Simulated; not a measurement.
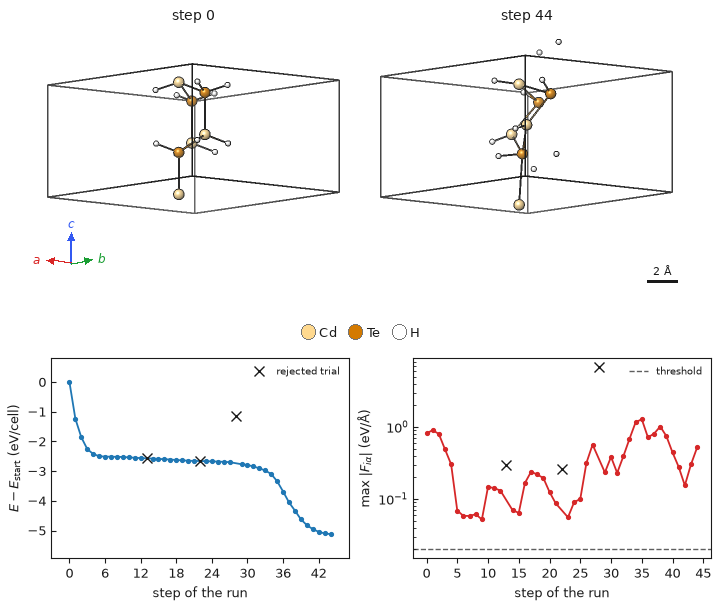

First and last geometry of a relaxation of a wire of composition Cd3Te3H10, with the history of the run. A ball-and-stick model of the cell of the calculation, with the vacuum cut short, seen from a free direction.

Case: wire along [0 0 1], 6 atoms a period, capped with H.

Level of theory: DFT PBE, scalar-relativistic, plane waves, PAW. Set-up: plane-wave cutoff 420 eV; k-point mesh 1 × 1 × 5; occupations gaussian; smearing width 0.05 eV; no spin polarisation; cell relaxed at fixed a, b, alpha, beta, gamma; force threshold 0.02 eV/Å; at most 45 steps.

### What do the curves and the structures tell?

The relaxation stopped without meeting its thresholds, so the last structure isn't shown to be converged. It used up its limit of 45 steps. The energy falls by 5.120 eV per cell of the calculation in 41 accepted moves (44 points after the start). Largest force component: 0.81 eV/Å at the start, 0.52 eV/Å at the end. The line search rejected the trial steps at points 13, 22, 28 of the run, counted from 0. An H atom moves most relative to the layer's centre: 2.58 Å. By element the largest moves are H 2.58 Å, Te 1.12 Å, Cd 0.95 Å. Along the periodic axis the drawn cell goes c 7.665 → 8.248 Å (+7.6 %). Near-neighbour distances that change, for instance: H–H 3.667 → 0.738 Å, H–H 3.667 → 0.770 Å, H–Te 1.660 → 3.773 Å, H–Te 1.660 → 3.630 Å. New near contacts form: H–H (3.67 → 0.74 Å), H–H (3.67 → 0.77 Å). Near contacts open: Cd–H (1.70 → 3.12 Å), Cd–H (1.70 → 3.21 Å), H–Te (1.66 → 3.63 Å), H–Te (1.66 → 3.77 Å). Bond angles that change, for instance: Cd–Te–H 109.6° → 79.3°, Cd–Te–Cd 109.6° → 85.9°, Te–Cd–H 109.6° → 86.8°.

```
step  E − E(0), meV/atom  largest force component, eV/Å      note
   0                0.00                         0.8118          
   1              -77.35                         0.9032          
   2             -116.23                         0.7976          
   3             -140.88                         0.4893          
   4             -151.34                         0.3028          
   5             -156.00                         0.0689          
   6             -156.81                         0.0583          
   7             -157.05                         0.0582          
   8             -157.30                         0.0614          
   9             -157.65                         0.0520          
  10             -158.53                         0.1473          
  12             -160.00                         0.1310          
  14             -160.86                         0.0697          
  15             -161.61                         0.0642          
  17             -163.03                         0.2387          
  19             -164.69                         0.1950          
  21             -165.93                         0.0871          
  23             -166.41                         0.0557          
  24             -166.89                         0.0902          
  26             -167.87                         0.3170          
  28              -71.06                         6.8142  rejected
  30             -174.38                         0.3833          
  31             -177.62                         0.2299          
  33             -186.06                         0.6818          
  35             -208.68                         1.2798          
  37             -253.18                         0.8077          
  39             -288.77                         0.7449          
  40             -301.04                         0.4421          
  42             -315.12                         0.1541          
  44             -319.99                         0.5190
```

Run time: a run of the PBE cell relaxation behind this (16 atoms in its input) lasted 5.9 min of wall time on 4 threads of Intel Xeon Platinum 8488C (Sapphire Rapids), with a peak memory of 2.2 GiB. The command was `dft run input.yaml --threads 4 --pin off --max-ram 11264MiB --backend cpu --events-out ev --progress --plain --runs-dir out`. The host was shared, and the program was a development build.
